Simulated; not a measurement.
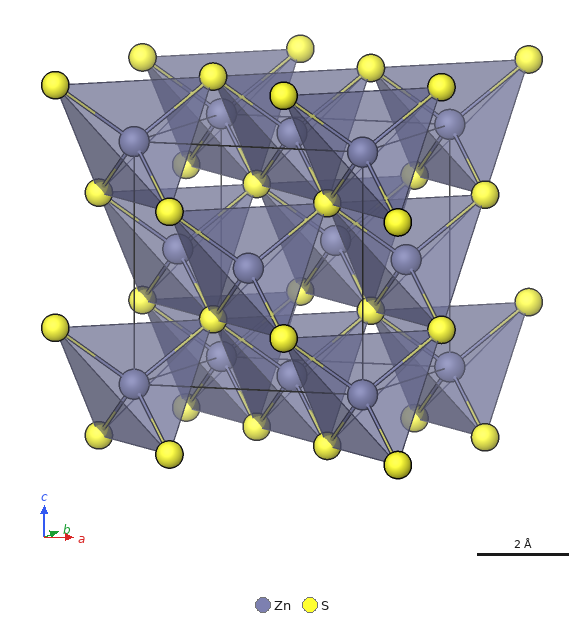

The starting structure (polyhedral view of the cell 4 times as large as that of the calculation, set on its symmetry axes, seen slightly off an axis; polyhedra are completed across the faces of the cell).

# Geometry relaxation of ZnS

The run: geometry relaxation of ZnS (F-43m, 2 atoms in the cell). Method and program: DFT PBE+D3(BJ), scalar-relativistic, plane waves, PAW, no spin polarisation.

The structure derives from an entry of the Crystallography Open Database.

**What the program printed**
```
Engine: dft, x86_64-unknown-linux-gnu
Pseudopotentials: kind: paw
Pseudopotential: Zn, paw, valence charge 12, recommended cutoff 420 eV (normal), Zn.paw
Pseudopotential: S, paw, valence charge 6, recommended cutoff 420 eV (normal), S.paw
Functional definition: PBE
  parameter kappa = 0.804
  parameter beta = 0.06672455060314922
  exchange = pbe_x(kappa = kappa, mu = beta*pi^2/3)
  correlation = pbe_c(beta = beta)
Crystal: 2 atoms, lattice volume = 39.570 Å³
Basis set: ecut = 420 eV, 749 PW (Γ), exchange–correlation on 54×54×54 points (8 copies of the dense FFT grid, shifted against one another)
Bands: 13, of which v1, the nominal top of the filled ones, is band 9 counted from 1 (8 counted from 0)
Symmetry: 24 space group operations
Space group: F-43m (ITA 216), of the structure as read, at distance tolerance 3.4e-5 Å
k-points: 47 of 1000 (time reversal used)
Non-local potential: Zn, projectors of the file, l = 0: 2, l = 1: 2, l = 2: 3, l = 3: 1
Non-local potential: S, projectors of the file, l = 0: 2, l = 1: 2, l = 2: 2
PAW form: soft (Blöchl's): semilocal exchange-correlation on the pseudo side does not see the compensation charge
PAW one-centre angular grid: Zn, 590 points (default); XC on 64 Gauss nodes
PAW one-centre angular grid: S, 110 points (default); XC on 64 Gauss nodes
Initial density: superposition of atomic densities (neutral atoms: chi_scale 0, normalization atom), corrected by the library's trained network
Initial wavefunctions: pseudopotential atomic-orbital guess
Functional: x = pbe(κ = 0.804, μ = 0.2195149727645171), c = pbe(β = 0.06672455060314922)
SCF iter   1: F=—  HF=-4223.345462 eV  |F-HF|=—  |Δ(HF+E_count)|=         —  Δρ=6.04e-4  dr2=1.90e-4  ethr=1.77e-3  ⟨swp⟩=5.8  Hψ=3681  notcnv=0
preconditioner: auto → none  [insulator: Δε(μ)=2.089 eV  Ē_g=12.188 eV  σ=0.020 eV  W_gap=1.00  n_scr=14 (ndim 8)  ℏωp=25.0 eV  f_vac=0.029  D(μ)=0.00/eV (n_scr^D=0)  ε∞_Penn≈5.2]
SCF iter   2: F=—  HF=-4223.345694 eV  |F-HF|=—  |Δ(HF+E_count)|=   2.32e-4  Δρ=5.22e-4  dr2=4.97e-5  ethr=1.06e-6  ⟨swp⟩=2.5  Hψ=1573  notcnv=0
SCF iter   3: F=—  HF=-4223.345727 eV  |F-HF|=—  |Δ(HF+E_count)|=   3.26e-5  Δρ=1.68e-4  dr2=7.82e-6  ethr=2.76e-7  ⟨swp⟩=2.0  Hψ=987  notcnv=0
SCF iter   4: F=—  HF=-4223.345733 eV  |F-HF|=—  |Δ(HF+E_count)|=   6.28e-6  Δρ=7.14e-5  dr2=9.87e-7  ethr=4.35e-8  ⟨swp⟩=2.0  Hψ=987  notcnv=0
SCF iter   5: F=—  HF=-4223.345736 eV  |F-HF|=—  |Δ(HF+E_count)|=   3.35e-6  Δρ=3.37e-5  dr2=3.08e-7  ethr=5.49e-9  ⟨swp⟩=2.0  Hψ=1034  notcnv=0
SCF iter   6: F=-4223.345737 eV  HF=-4223.345737 eV  |F-HF|=8.09e-9  |Δ(HF+E_count)|=   4.93e-7  Δρ=3.56e-6  dr2=2.17e-9  ethr=5.56e-10  ⟨swp⟩=9.1  Hψ=4629  notcnv=0
SCF 1 converged in 6 iterations: F = -4223.345737 eV  dr2 = 2.17e-9
  greatest PAW one-centre occupation: 0.983 electrons in one spin orbital (limit 2), on the Zn atom at site 0 (counted from 0), in its partial waves of l = 2
relax step   1: F+E_penalty+E_count = -4223.34573685 eV  Δ(F+E_penalty+E_count) = +0.000e0 eV  max|allowed force component| = 2.035e-16 eV/Å  Δτ_max = 0.0000 Å  P = -1.374 GPa  Ω = 39.570 Å³  (6 SCF iters, dr2 threshold 1.00e-7 eV, accepted)
Crystal: 2 atoms, lattice volume = 39.147 Å³
Initial density: handed on by an earlier stage of this run
Initial wavefunctions: those handed on with the density
iter 1 solved again at ethr=5.51e-7 eV; its pass at ethr=3.10e-3 eV (dr2=9.92e-5 eV) is discarded
SCF iter   1: F=—  HF=-4223.348533 eV  |F-HF|=—  |Δ(HF+E_count)|=         —  Δρ=4.91e-4  dr2=8.67e-5  ethr=5.51e-7  ⟨swp⟩=2.0  Hψ=4298  notcnv=0
preconditioner: auto → none  [insulator: Δε(μ)=2.144 eV  Ē_g=12.236 eV  σ=0.020 eV  W_gap=1.00  n_scr=14 (ndim 8)  ℏωp=25.2 eV  f_vac=0.023  D(μ)=0.00/eV (n_scr^D=0)  ε∞_Penn≈5.2]
SCF iter   2: F=—  HF=-4223.348529 eV  |F-HF|=—  |Δ(HF+E_count)|=   4.27e-6  Δρ=1.69e-4  dr2=1.18e-5  ethr=4.82e-7  ⟨swp⟩=3.0  Hψ=1034  notcnv=0
SCF iter   3: F=—  HF=-4223.348530 eV  |F-HF|=—  |Δ(HF+E_count)|=   8.85e-7  Δρ=1.65e-4  dr2=5.70e-6  ethr=6.54e-8  ⟨swp⟩=2.0  Hψ=987  notcnv=0
SCF iter   4: F=—  HF=-4223.348529 eV  |F-HF|=—  |Δ(HF+E_count)|=   9.70e-7  Δρ=1.85e-5  dr2=1.14e-7  ethr=1.11e-9  ⟨swp⟩=6.6  Hψ=4016  notcnv=0
SCF iter   5: F=-4223.348529 eV  HF=-4223.348529 eV  |F-HF|=8.28e-9  |Δ(HF+E_count)|=   2.32e-8  Δρ=7.22e-6  dr2=1.21e-8  ethr=6.31e-10  ⟨swp⟩=8.8  Hψ=4367  notcnv=0
SCF 2 converged in 5 iterations: F = -4223.348529 eV  dr2 = 1.21e-8
relax step   2: F+E_penalty+E_count = -4223.34852852 eV  Δ(F+E_penalty+E_count) = -2.792e-3 eV  max|allowed force component| = 9.483e-17 eV/Å  Δτ_max = 0.0000 Å  P = -0.599 GPa  Ω = 39.147 Å³  energy of the carried Pulay correction = +1.767e-4 eV  (5 SCF iters, dr2 threshold 2.00e-7 eV, accepted)
Crystal: 2 atoms, lattice volume = 38.826 Å³
iter 1 solved again at ethr=3.34e-7 eV; its pass at ethr=3.10e-3 eV (dr2=6.01e-5 eV) is discarded
SCF iter   1: F=—  HF=-4223.349247 eV  |F-HF|=—  |Δ(HF+E_count)|=         —  Δρ=3.87e-4  dr2=5.30e-5  ethr=3.34e-7  ⟨swp⟩=2.0  Hψ=4240  notcnv=0
preconditioner: auto → none  [insulator: Δε(μ)=2.180 eV  Ē_g=12.276 eV  σ=0.020 eV  W_gap=1.00  n_scr=14 (ndim 8)  ℏωp=25.3 eV  f_vac=0.021  D(μ)=0.00/eV (n_scr^D=0)  ε∞_Penn≈5.2]
SCF iter   2: F=—  HF=-4223.349248 eV  |F-HF|=—  |Δ(HF+E_count)|=   7.17e-7  Δρ=1.30e-4  dr2=7.11e-6  ethr=2.94e-7  ⟨swp⟩=3.0  Hψ=1034  notcnv=0
SCF iter   3: F=—  HF=-4223.349248 eV  |F-HF|=—  |Δ(HF+E_count)|=   5.44e-7  Δρ=1.30e-4  dr2=3.44e-6  ethr=3.95e-8  ⟨swp⟩=2.0  Hψ=987  notcnv=0
SCF iter   4: F=-4223.349248 eV  HF=-4223.349248 eV  |F-HF|=1.43e-7  |Δ(HF+E_count)|=   4.50e-7  Δρ=1.52e-5  dr2=7.78e-8  ethr=1.11e-9  ⟨swp⟩=6.7  Hψ=3967  notcnv=0
SCF 3 converged in 4 iterations: F = -4223.349248 eV  dr2 = 7.78e-8
relax step   3: F+E_penalty+E_count = -4223.34924761 eV  Δ(F+E_penalty+E_count) = -7.191e-4 eV  max|allowed force component| = 8.327e-17 eV/Å  Δτ_max = 0.0000 Å  P = +0.021 GPa  Ω = 38.826 Å³  energy of the carried Pulay correction = +3.119e-4 eV  (4 SCF iters, dr2 threshold 2.00e-7 eV, accepted)
Initial wavefunctions: pseudopotential atomic-orbital guess (no wavefunctions were taken with the density)
iter 1 solved again at ethr=2.13e-7 eV; its pass at ethr=3.10e-3 eV (dr2=3.84e-5 eV) is discarded
SCF iter   1: F=—  HF=-4223.348930 eV  |F-HF|=—  |Δ(HF+E_count)|=         —  Δρ=2.23e-5  dr2=6.95e-8  ethr=2.13e-7  ⟨swp⟩=3.1  Hψ=5302  notcnv=0
preconditioner: auto → none  [insulator: Δε(μ)=2.179 eV  Ē_g=12.278 eV  σ=0.020 eV  W_gap=1.00  n_scr=14 (ndim 8)  ℏωp=25.3 eV  f_vac=0.024  D(μ)=0.00/eV (n_scr^D=0)  ε∞_Penn≈5.2]
SCF iter   2: F=—  HF=-4223.348938 eV  |F-HF|=—  |Δ(HF+E_count)|=   8.23e-6  Δρ=5.80e-5  dr2=6.51e-7  ethr=3.86e-10  ⟨swp⟩=3.1  Hψ=1217  notcnv=0
SCF iter   3: F=—  HF=-4223.348938 eV  |F-HF|=—  |Δ(HF+E_count)|=   3.87e-8  Δρ=9.80e-6  dr2=3.93e-8  ethr=3.86e-10  ⟨swp⟩=2.0  Hψ=1032  notcnv=0
SCF iter   4: F=—  HF=-4223.348938 eV  |F-HF|=—  |Δ(HF+E_count)|=   3.45e-8  Δρ=2.48e-6  dr2=1.42e-9  ethr=2.18e-10  ⟨swp⟩=2.0  Hψ=987  notcnv=0
SCF iter   5: F=—  HF=-4223.348938 eV  |F-HF|=—  |Δ(HF+E_count)|=  4.52e-10  Δρ=6.49e-7  dr2=1.29e-10  ethr=7.87e-12  ⟨swp⟩=3.0  Hψ=1042  notcnv=0
SCF iter   6: F=-4223.348938 eV  HF=-4223.348938 eV  |F-HF|=4.55e-12  |Δ(HF+E_count)|=  1.40e-10  Δρ=6.41e-8  dr2=1.17e-12  ethr=1.00e-12  ⟨swp⟩=4.0  Hψ=2941  notcnv=0
SCF 4 converged in 6 iterations: F = -4223.348938 eV  dr2 = 1.17e-12
relax step   4: F+E_penalty+E_count = -4223.34893792 eV  Δ(F+E_penalty+E_count) = +3.097e-4 eV  max|allowed force component| = 9.368e-17 eV/Å  Δτ_max = 0.0000 Å  P = +0.020 GPa  Ω = 38.826 Å³  stress off target by 1.97e-2 GPa  SCF on the basis re-selected at this cell (its energy is not comparable with the rows above)  (6 SCF iters)
```

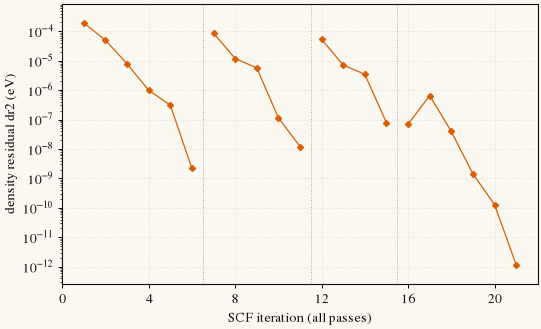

Convergence of the self-consistent field: density residual dr2 against the SCF iteration. The dotted lines part the SCF passes of the relaxation: geometry steps, rejected trials and re-solves on a re-selected basis. The passes take 6, 5, 4 and 6 iterations.

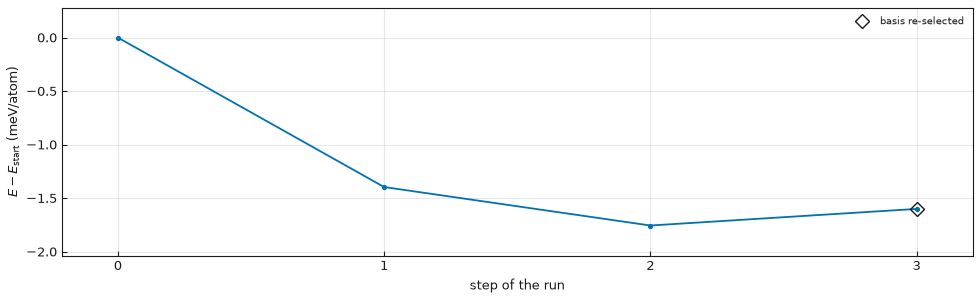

Progress of the relaxation, step by step (the first geometry is step 0 here and step 1 in the log).

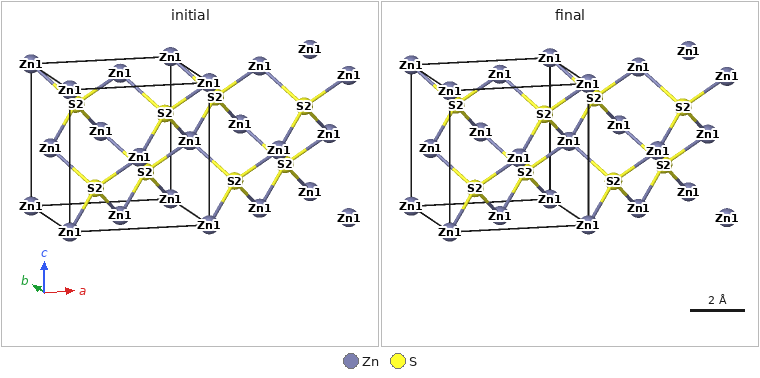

Before (left) and after (right) the relaxation, at one scale (ball-and-stick view of the cell 4 times as large as that of the calculation, set on its symmetry axes, repeated 2 × 1 × 1, seen slightly off an axis). No atom moves by more than 0.005 Å relative to the cell. The drawn cell changes as follows: a = b = c 5.409 → 5.375 Å (−0.6 %); the volume changes by −1.9 %. Distances before and after: Zn1–S2 2.342 → 2.328 Å. The space group stays F-43m (No. 216). The energy falls by 1.8 meV per atom in 2 geometry steps. All forces vanish by symmetry, so only the cell relaxes. The pressure goes from −1.37 to 0.02 GPa. A last SCF at the same geometry on a re-selected plane-wave basis shifts the energy by +0.2 meV per atom. (Atoms are counted from 1 in the order of the input.)

```
basis re-selected at this cell: Δ(F+E_penalty+E_count) = +3.097e-4 eV, ΔP = -0.001 GPa vs the last step (what re-selecting the basis moved, of the pressure what is left beyond the Pulay correction that the steps carried, after the strain that the cell walked since its last selection, with what the two solves' SCF thresholds leave and, on support functions, any second-order correction that the steps lacked; it is no measure of the basis error at this ecutwfc). This SCF's stress stands 1.97e-2 GPa from its target on what of the cell is left free (relax.cell.stress_tol is 5.00e-2 GPa) and its largest allowed force component is 9.37e-17 eV/Å (relax.f_tol is 5.00e-3 eV/Å): within both
SCF converged after 6 iterations
Free energy (F): -4223.348938 eV
Harris-Foulkes:  -4223.348938 eV  (|F-HF|=4.55e-12)
Internal energy: -4223.348938 eV  (E = F + TS)
E sigma→0 (E₀):  -4223.348938 eV
Fermi energy:    7.086768 eV
--- Per-component energies (eV) ---
  E_band       = 7.895178
  E_kinetic    = 238.791498
  E_local      = -2030.411317  (includes V_loc(G=0)·N_el)
  E_nonlocal   = 642.579436
  E_hartree    = 849.385595
  E_xc         = -234.669667
  E_vxc        = -139.912468  (∫ρ·V_xc dr)
  E_paw        = -2428.303574  (= ΣΔE_a)
  E_vpaw       = -401.922799  (= ΣTr[D̂ρ^β])
  E_aug_tail   = -0.000353  (compensation charges beyond the density's cutoff)
  E_ewald      = -1260.093061
  E_disp       = -0.627495  (pairwise vdW)
  E_smearing   = -0.000000  (= −TS)
  E_closure    = -0.000000  (closes the sum)
  Σ components = -4223.348938   (vs F -4223.348938, Δ=0.00e0)
--- Forces (eV/Å), atoms counted from 1 ---
  atom   1  Zn    -0.00000000     0.00000000     0.00000000
  atom   2  S      0.00000000    -0.00000000    -0.00000000
  max |Σ_I F_I| component: 3.70e-17 eV/Å
--- Stress (GPa, compression-positive) ---
        0.019743      -0.000000      -0.000000
       -0.000000       0.019743      -0.000000
       -0.000000      -0.000000       0.019743
  P = ⅓ Tr σ = 0.0197 GPa (0.197 kbar)
--- Band table (eV; the first three rows and the last of 47) ---
  k-point 0: bands = ["-7.2594", "-0.4023", "-0.4023", "-0.4023", "0.1176", "0.1176", "5.9971", "5.9971", "5.9971", "8.1762", "12.3540", "12.3540", "12.3540"]
  k-point 1: bands = ["-7.1816", "-0.4034", "-0.3880", "-0.3880", "0.1163", "0.1163", "5.2016", "5.8970", "5.8970", "8.7848", "12.2735", "12.5274", "12.5274"]
  k-point 2: bands = ["-6.9668", "-0.3880", "-0.3527", "-0.3527", "0.1162", "0.1162", "3.8257", "5.6542", "5.6542", "9.4254", "12.5330", "12.8712", "12.8712"]
  k-point 46: bands = ["-5.9727", "-0.2874", "-0.1037", "0.0164", "0.1146", "0.5148", "1.3372", "3.2188", "3.2670", "11.2853", "11.7679", "14.3776", "14.5501"]
--- Relaxed structure (3 steps of the walk, 3 accepted, 1 SCFs on fresh bases) ---
  F+E_penalty+E_count = -4223.34893792 eV   max|allowed force component| = 9.368e-17 eV/Å   (the final SCF, on the basis selected at the relaxed cell)
  cell:  # Å, volume = 38.8263 Å³
    - [1.961718232664802e-33, 2.6876037623460265, 2.6876037623460265]
    - [2.6876037623460265, -7.897826650988162e-34, 2.6876037623460265]
    - [2.6876037623460265, 2.6876037623460265, 1.0190744065791202e-34]
  atoms:
    - { symbol: Zn, position: [5.934008542039449e-36, -2.9076641855993242e-34, -1.839542648032226e-34] }
    - { symbol: S, position: [0.7499999999999999, 0.7499999999999999, 0.7499999999999999] }
```

**Trajectory as extended XYZ (Å, eV, eV/Å), 4 frames, from step=1 to step=4**
```
2
Lattice="0.0000 2.7046 2.7046 2.7046 0.0000 2.7046 2.7046 2.7046 0.0000" Properties=species:S:1:pos:R:3:forces:R:3 step=1 energy=-4223.34574 pressure_GPa=-1.37
Zn    0.0000    0.0000    0.0000    0.0000   0.0000   0.0000
S     4.0570    4.0570    4.0570    0.0000   0.0000   0.0000
2
Lattice="0.0000 2.6950 2.6950 2.6950 0.0000 2.6950 2.6950 2.6950 0.0000" Properties=species:S:1:pos:R:3:forces:R:3 step=2 energy=-4223.34853 pressure_GPa=-0.60
Zn    0.0000    0.0000    0.0000    0.0000   0.0000   0.0000
S     4.0425    4.0425    4.0425    0.0000   0.0000   0.0000
2
Lattice="0.0000 2.6876 2.6876 2.6876 0.0000 2.6876 2.6876 2.6876 0.0000" Properties=species:S:1:pos:R:3:forces:R:3 step=3 energy=-4223.34925 pressure_GPa=0.02
Zn    0.0000    0.0000    0.0000    0.0000   0.0000   0.0000
S     4.0314    4.0314    4.0314    0.0000   0.0000   0.0000
2
Lattice="0.0000 2.6876 2.6876 2.6876 0.0000 2.6876 2.6876 2.6876 0.0000" Properties=species:S:1:pos:R:3:forces:R:3 step=4 energy=-4223.34894 pressure_GPa=0.02
Zn    0.0000    0.0000    0.0000    0.0000   0.0000   0.0000
S     4.0314    4.0314    4.0314    0.0000   0.0000   0.0000
```

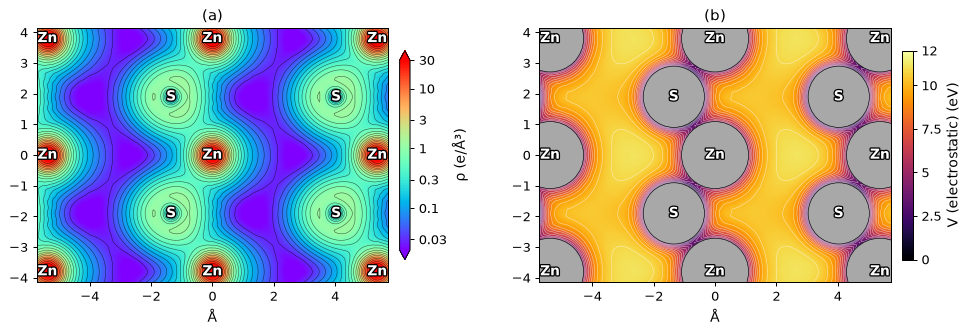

(a) valence electron density; (b) electrostatic potential energy of an electron on the (011) plane of the conventional cell. Grey discs, where drawn, cover atomic cores. Zn–S (2.33 Å): ρ is about 0.52 e/Å³ halfway. Away from the nuclei the density in this plane falls to 0.02 e/Å³ at its lowest. Outside the cores the potential energy rises away from the atoms and is highest about 2.3 Å from the nearest atoms; outside the discs it spans about 10 eV, and its zero is arbitrary. The fields are those of the smooth PAW valence density.

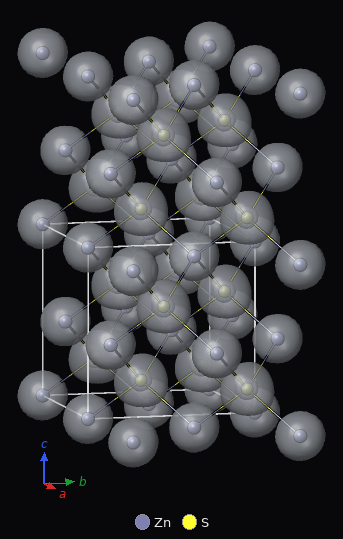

Isosurface of the valence electron density at 0.8 e/Å³ (grey), seen at an oblique angle. Sticks mark near contacts. The outline is the cell set on symmetry axes. At this value the density breaks into separate islands; it holds about 60 % of the electrons treated as valence. It is pinched off along the Zn–S (2.33 Å) contacts. On the grid the lowest density along these lines, outside the cores, is 0.49 e/Å³ (Zn–S, 2.33 Å).

This output came from the following input.

**Input**
```yaml
crystal:
  lattice:
    - [0.0, 2.70465, 2.70465]
    - [2.70465, 0.0, 2.70465]
    - [2.70465, 2.70465, 0.0]
  atoms:
    - { symbol: Zn, position: [0.0, 0.0, 0.0] }
    - { symbol: S, position: [0.75, 0.75, 0.75] }
basis:
  ecutwfc: 420
kpoints:
  mp_grid: { grid: [10, 10, 10] }
hamiltonian:
  xc: pbe
  dispersion: d3bj
scf:
  occupations: { method: gaussian, width: 0.02 }
output:
  forces: true
  stress: true
  eigenvalues: true
  write_density: true
  write_potential: true
  elf: true
  volumetric_format: npy
relax:
  adjacent_minimum: "off"
  f_tol: 0.005
  max_steps: 80
  cell: { stress_tol: 0.05 }
```

Command:
```bash
dft run input.yaml --threads 4 --pin off --max-ram 10240MiB --backend cpu --events-out ev --progress --plain --runs-dir out
```

**Summary**

| quantity | value |
| --- | --- |
| outcome | converged |
| space group (tolerance 0.01 Å) | F-43m (216) |
| electrons treated | 18 |
| free energy | −4223.3489 eV |
| Fermi energy | 7.087 eV |
| gap on the k-point mesh | 2.18 eV |
| pressure | 0.02 GPa |
| final volume | 38.83 Å³ |
| largest force (length of the vector) at the end | under 0.001 eV/Å |
| final cell | a = 3.801 Å, b = 3.801 Å, c = 3.801 Å, α = 60.00°, β = 60.00°, γ = 60.00° |
| hardware | 4 threads of AMD EPYC (Zen 3), 32 GiB of memory available, shared host |
| wall time | 4.5 s (CPU time 15 s) |
| peak memory | 0.41 GiB |
